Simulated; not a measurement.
**A series of single points on SnTe**

System: SnTe (2 atoms in the cell).
Method: Kohn-Sham DFT of a periodic cell, LDA, built-in PAW, no spin polarisation.

The 6 runs differ only in the geometry, by an even scaling of the cell at fixed fractional positions. The structure derives from an entry of the Crystallography Open Database.

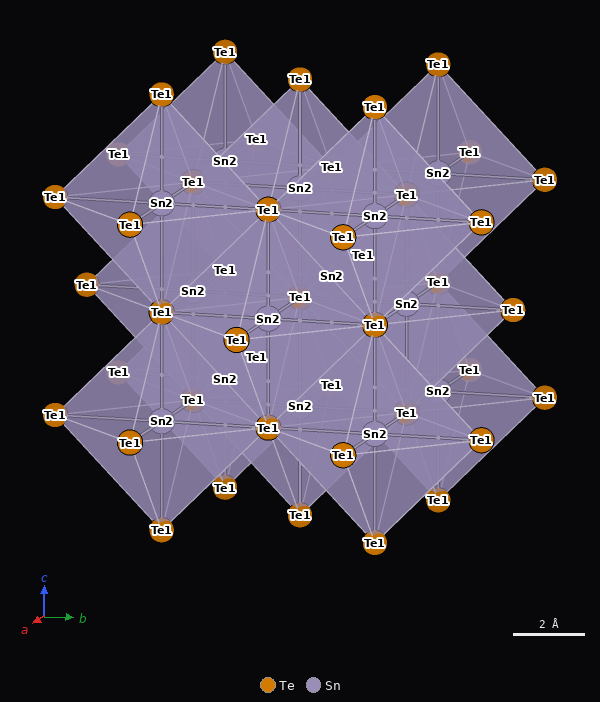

Figure 1. The structure of run 4 (polyhedral view of the cell 4 times as large as that of the calculation, set on its symmetry axes, seen slightly off an axis; polyhedra are completed across the faces of the cell; atoms are numbered from 1 in the order of the input).

### Input of run 4
```yaml
crystal:
  lattice:
    - [0.0, 3.1717171644, 3.1717171644]
    - [3.1717171644, 0.0, 3.1717171644]
    - [3.1717171644, 3.1717171644, 0.0]
  atoms:
    - { symbol: Te, position: [0.5, 0.5, 0.5] }
    - { symbol: Sn, position: [0.0, 0.0, 0.0] }
hamiltonian:
  xc: lda
  pseudopotentials: { kind: paw }
kpoints:
  mp_grid: { grid: [7, 7, 7] }
scf:
  occupations: { method: fermi_dirac, width: 0.05 }
output:
  forces: true
  stress: true
  eigenvalues: true
```

Command:
```bash
dft run input.yaml --threads 2 --pin off --max-ram 5632MiB --backend cpu --events-out ev --progress --plain --runs-dir out
```

Lattice vectors (Å) and fractional positions of run 4:
```
   0.000000    3.171717    3.171717
   3.171717    0.000000    3.171717
   3.171717    3.171717    0.000000
Te  0.500000  0.500000  0.500000
Sn  0.000000  0.000000  0.000000
```

Run 2 differs from it as follows:
```diff
-    - [0.0, 3.1717171644, 3.1717171644]
-    - [3.1717171644, 0.0, 3.1717171644]
-    - [3.1717171644, 3.1717171644, 0.0]
+    - [0.0, 3.1297027185, 3.1297027185]
+    - [3.1297027185, 0.0, 3.1297027185]
+    - [3.1297027185, 3.1297027185, 0.0]
```

### Results, with one run withheld

| run | volume per atom (Å³) | free energy per atom, from the lowest run given (meV) | pressure (GPa) | gap on the mesh (eV) |
| --- | --- | --- | --- | --- |
| 1 | 29.404 | 0.00 | 1.51 | 0.65 |
| 2 | 30.656 | ? | ? | ? |
| 3 | 31.281 | 1.36 | −1.57 | 0.66 |
| 4 | 31.907 | 9.10 | −2.38 | 0.66 |
| 5 | 32.532 | 19.85 | −3.11 | 0.66 |
| 6 | 33.158 | 33.29 | −3.76 | 0.66 |

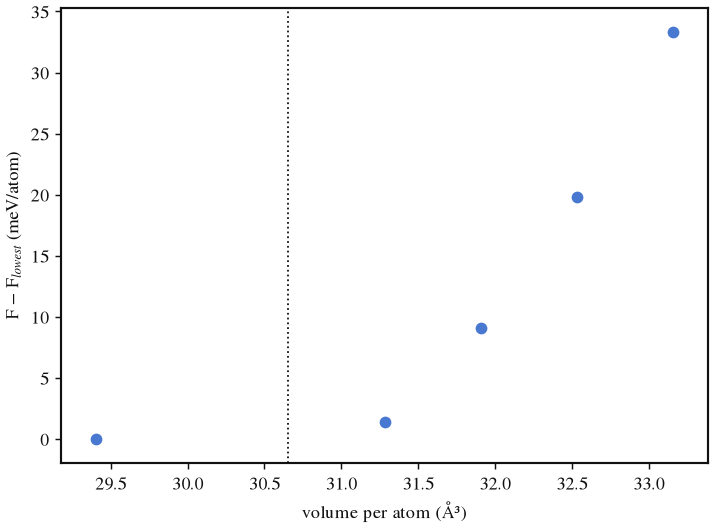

Figure 2. Free energy per atom of the runs given; the dotted line marks run 2.

Estimate the energy of run 2 from the others.

A cubic polynomial in V^(−2/3) (the Birch–Murnaghan form), fitted to the 5 runs given, misses them by at most 0.01 meV per atom. With x = V^(−2/3) − 0.10002 Å⁻², it reads F = 5.0742 − 5953.2 x + 9.8423e+05 x² + 2.3151e+06 x³ (meV per atom). At run 2 it gives −3.01 meV per atom, and the run itself gives −3.01. The slope of the fit gives a pressure −dF/dV of −0.66 GPa there, and the run prints −0.66 GPa. The fit has its minimum at 30.246 Å³ per atom, where V d²F/dV² gives 50.2 GPa: the bulk modulus at this level, since symmetry fixes the shape and the positions.

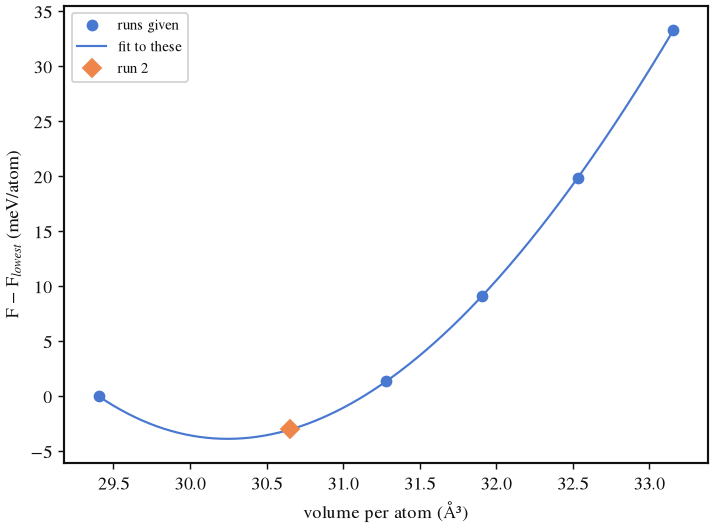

Figure 3. The fit and the withheld run.

### Output, shortened to warnings, some set-up lines, iterations and results (run 2)
```
Basis set: ecut = 420 eV, 1243 PW (Γ)
Symmetry: 48 space group operations
k-points: 20 of 343
Initial density: superposition of atomic densities (neutral atoms: chi_scale 0, normalization atom), corrected by the library's trained network
[...]
SCF iter   1: F=—  HF=-12707.286687 eV  |F-HF|=—  |Δ(HF+E_count)|=         —  Δρ=5.49e-3  dr2=7.64e-3  ethr=1.77e-3  ⟨swp⟩=6.1  Hψ=2016  notcnv=0
SCF iter   2: F=—  HF=-12707.282025 eV  |F-HF|=—  |Δ(HF+E_count)|=   4.66e-3  Δρ=2.04e-3  dr2=1.13e-3  ethr=2.55e-5  ⟨swp⟩=2.0  Hψ=806  notcnv=0
SCF iter   3: F=—  HF=-12707.281683 eV  |F-HF|=—  |Δ(HF+E_count)|=   3.42e-4  Δρ=3.01e-4  dr2=3.36e-5  ethr=3.77e-6  ⟨swp⟩=2.1  Hψ=678  notcnv=0
SCF iter   4: F=—  HF=-12707.281677 eV  |F-HF|=—  |Δ(HF+E_count)|=   5.68e-6  Δρ=4.67e-5  dr2=1.74e-6  ethr=1.12e-7  ⟨swp⟩=2.5  Hψ=689  notcnv=0
SCF iter   5: F=-12707.281677 eV  HF=-12707.281677 eV  |F-HF|=1.47e-8  |Δ(HF+E_count)|=   4.16e-7  Δρ=1.10e-5  dr2=6.40e-8  ethr=5.81e-9  ⟨swp⟩=2.0  Hψ=626  notcnv=0
SCF iter   6: F=-12707.281677 eV  HF=-12707.281677 eV  |F-HF|=5.07e-10  |Δ(HF+E_count)|=   8.20e-9  Δρ=1.52e-6  dr2=4.43e-10  ethr=2.13e-10  ⟨swp⟩=3.0  Hψ=1411  notcnv=0
SCF 1 converged in 6 iterations: F = -12707.281677 eV  dr2 = 4.43e-10
SCF converged after 6 iterations
Free energy (F): -12707.281677 eV
Harris-Foulkes:  -12707.281677 eV  (|F-HF|=5.07e-10)
Internal energy: -12707.281606 eV  (E = F + TS)
E sigma→0 (E₀):  -12707.281641 eV
Entropy (-TS):   -0.000071 eV (-0.036 meV/atom)
Fermi energy:    9.683850 eV
--- Per-component energies (eV) ---
  E_band       = -353.564246
  E_kinetic    = 368.932963
  E_local      = -2134.103503  (includes V_loc(G=0)·N_el)
  E_nonlocal   = -333.127740
  E_hartree    = 1341.074560
  E_xc         = -504.006108
  E_vxc        = -204.632795  (∫ρ·V_xc dr)
  E_paw        = -8501.897190  (= ΣΔE_a)
  E_vpaw       = -732.781790  (= ΣTr[D̂ρ^β])
  E_aug_tail   = -0.000195  (compensation charges beyond the density's cutoff)
  E_ewald      = -2945.257952
  E_core_change = 1.103559  (= ΣΔE_core)
  E_smearing   = -0.000071  (= −TS)
  E_closure    = -0.000000  (closes the sum)
  Σ components = -12707.281677   (vs F -12707.281677, Δ=0.00e0)
--- Forces (eV/Å), atoms counted from 1 ---
  atom   1  Te     0.00000000    -0.00000000    -0.00000000
  atom   2  Sn    -0.00000000     0.00000000    -0.00000000
  max |Σ_I F_I| component: 2.55e-29 eV/Å
--- Stress (GPa, compression-positive) ---
       -0.656322       0.000000       0.000000
        0.000000      -0.656322      -0.000000
        0.000000      -0.000000      -0.656322
  P = ⅓ Tr σ = -0.6563 GPa (-6.563 kbar)
```

Cost: 6 timed runs behind this (LDA single point; inputs of 2 atoms) took 0.94 to 1.6 s of wall time each (median 1.2 s), on 2 threads of Arm Neoverse V1. The hosts were shared with other jobs. The program was a development build.
